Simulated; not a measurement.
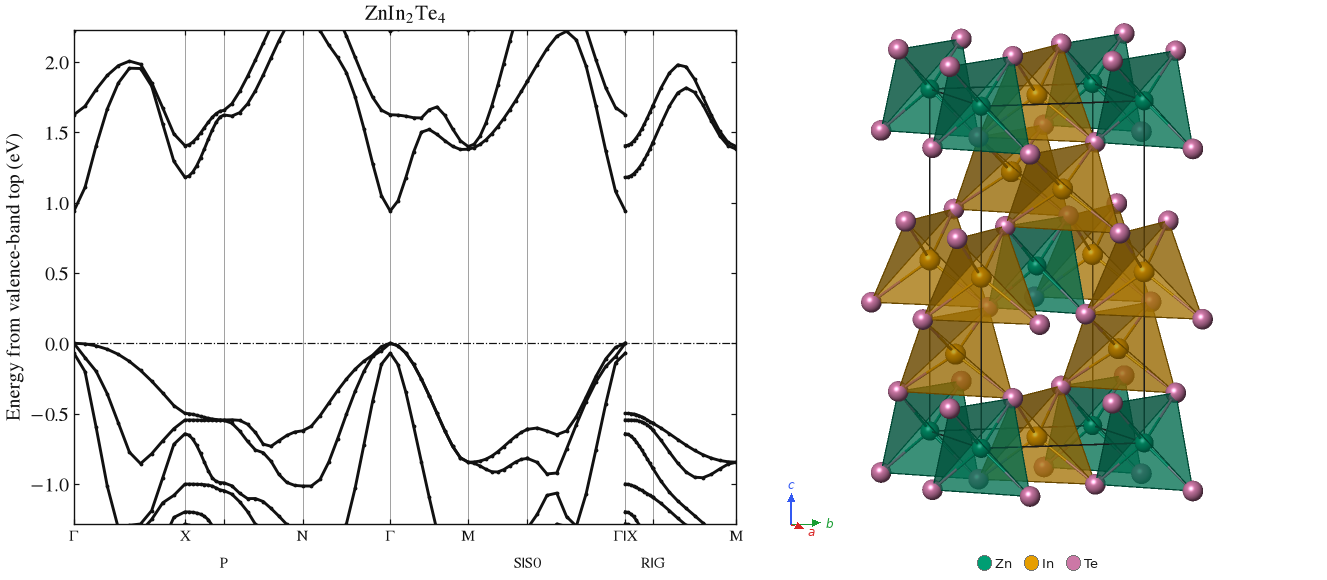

What does this figure show?

Band structure of ZnIn2Te4, space group I-4, 7 atoms in the cell, beside the structure. Method: DFT, PBE, plane waves, PAW, no spin polarisation, 6×6×6 k mesh, 420 eV cutoff, Fermi-Dirac smearing of 0.02 eV. Energies are counted from the top of the valence band.

A semiconductor. The gap along this path is 0.94 eV and direct: both edges lie at Γ. Two bands meet at the valence-band top at Γ: it is doubly degenerate (spin aside). The next level lies only 0.07 eV lower. The direct gaps are 2.22 eV at M, 1.68 eV at X and 0.94 eV at Γ.

Spin-orbit coupling is left out, which matters for Te.

Cost: the PBE band structure behind this (7 atoms in its input) took 38 s of wall time on 2 threads of AMD EPYC 7R13 (Zen 3), with a peak memory of 1.2 GiB. The host was shared, and the program was a development build.
